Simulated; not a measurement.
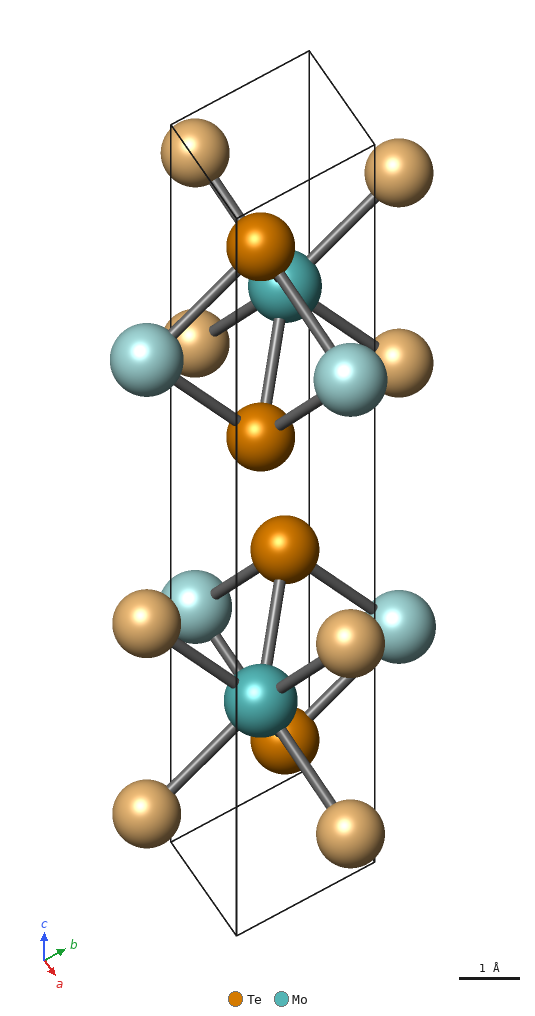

The figure gives a ball-and-stick picture of the atoms, viewed from a general direction. Thin lines show the unit cell, with boundary atoms drawn in all their periodic places. The bonded neighbours beyond the faces are included, in fainter colours.

Te2Mo, a = 3.50 Å, b = 3.50 Å, c = 13.70 Å, α = 90.00°, β = 90.00°, γ = 120.00°.

Method used: unnamed code, DFT PBE+D3(BJ), scalar-relativistic, plane waves, PAW. It ran with a cutoff energy of 420 eV, a 9×9×2 k-point grid, Gaussian smearing of 0.02 eV, no spin polarisation.

> Metal or not?

A semiconductor at this level, with a gap of 0.60 eV, indirect; the smallest direct gap is 1.04 eV.

> Which way would the volume go on relaxing?

The computed pressure is 0.0 GPa, close to zero.

The initial geometry was a structure listed in the Materials Project. Earlier steps of the study may have refined or changed the cell and positions. The program was used for an electronic-structure calculation on it.

The PBE+D3(BJ) single point behind this (6 atoms in its input) needed 60 s of wall time on one thread of Intel Xeon 6975P-C (Granite Rapids). The host was shared, and the program was a development build.
